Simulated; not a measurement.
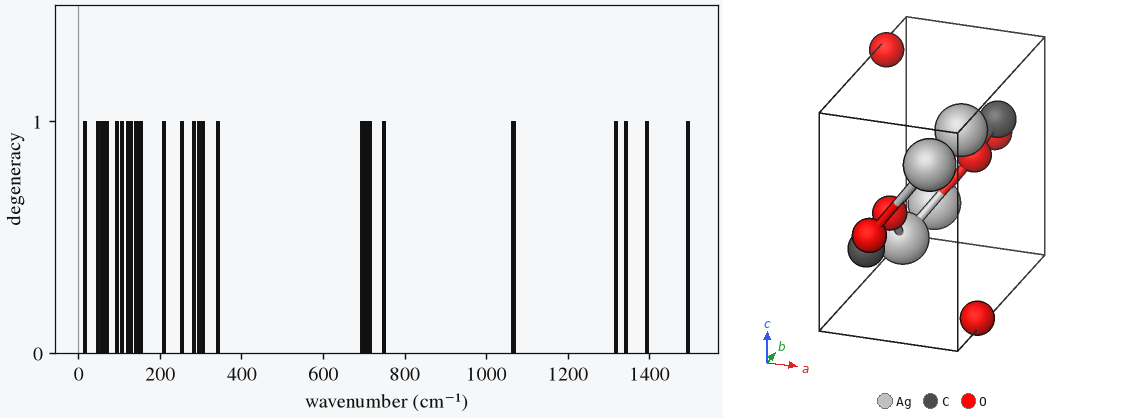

The plot gives the computed zone-centre optical phonon frequencies (the three acoustic modes are left out) for Ag₂CO₃, space group P2_1/m (No. 11). The conventional cell is drawn beside the plot.

Structure:
```
Ag C O
1.0
     3.13827    0.00000   -0.10840
     0.00000    9.58430    0.00000
    -0.32165    0.00000    4.93747
Ag C O
4 2 6
Direct
  0.24518 0.93070 0.19893
  0.75482 0.43070 0.80107
  0.75482 0.06930 0.80107
  0.24518 0.56930 0.19893
  0.18277 0.25000 0.28410
  0.81723 0.75000 0.71590
  0.01484 0.75000 0.96008
  0.98516 0.25000 0.03992
  0.27898 0.36618 0.40535
  0.72102 0.86618 0.59465
  0.72102 0.63382 0.59465
  0.27898 0.13382 0.40535
```

Computed with an electronic-structure code: harmonic phonon frequencies at the zone centre with atoms at rest in the given cell, without the long-range term of polar modes, the three translations left out, imaginary frequencies are negative; plane waves with PAW datasets, Γ-centred k mesh. Level: PBEsol, no spin polarisation.

- wave cutoff: 420 eV
- k mesh: 12×4×8
- occupations: fixed
- pressure: 0 GPa
- phonon method: linear response

### Are there unstable modes?

No frequency is imaginary, so the structure is stable to these displacements (zone-boundary modes weren't tested here).

### What is the highest frequency?

The highest mode lies at 1495.4 cm⁻¹ (without the field of polar modes).

Caveats: a crossing between the sampled k points may be missed.

The computed values:

```json
{"frequency (cm⁻¹)": "17.3"}
{"frequency (cm⁻¹)": "47.7"}
{"frequency (cm⁻¹)": "58.1"}
{"frequency (cm⁻¹)": "63.5"}
{"frequency (cm⁻¹)": "68.7"}
{"frequency (cm⁻¹)": "70.5"}
{"frequency (cm⁻¹)": "95.2"}
{"frequency (cm⁻¹)": "106.7"}
{"frequency (cm⁻¹)": "122.6"}
{"frequency (cm⁻¹)": "128.0"}
{"frequency (cm⁻¹)": "128.5"}
{"frequency (cm⁻¹)": "141.1"}
{"frequency (cm⁻¹)": "145.3"}
{"frequency (cm⁻¹)": "150.0"}
{"frequency (cm⁻¹)": "154.2"}
{"frequency (cm⁻¹)": "209.6"}
{"frequency (cm⁻¹)": "254.7"}
{"frequency (cm⁻¹)": "284.9"}
{"frequency (cm⁻¹)": "296.8"}
{"frequency (cm⁻¹)": "305.4"}
{"frequency (cm⁻¹)": "342.9"}
{"frequency (cm⁻¹)": "695.4"}
{"frequency (cm⁻¹)": "704.0"}
{"frequency (cm⁻¹)": "711.3"}
{"frequency (cm⁻¹)": "715.8"}
{"frequency (cm⁻¹)": "748.9"}
{"frequency (cm⁻¹)": "749.5"}
{"frequency (cm⁻¹)": "1066.6"}
{"frequency (cm⁻¹)": "1067.5"}
{"frequency (cm⁻¹)": "1319.5"}
{"frequency (cm⁻¹)": "1343.3"}
{"frequency (cm⁻¹)": "1394.6"}
{"frequency (cm⁻¹)": "1495.4"}
```

The PBEsol phonon run behind this took 24 min (wall time) on 4 threads of Arm Neoverse V1, with a peak memory of 7.3 GiB. Command: `dft run input.yaml --threads 4 --pin off --max-ram 12288MiB --backend cpu --events-out ev --progress --plain --runs-dir out`. The host was shared, so the time is rough. The program was a development build.
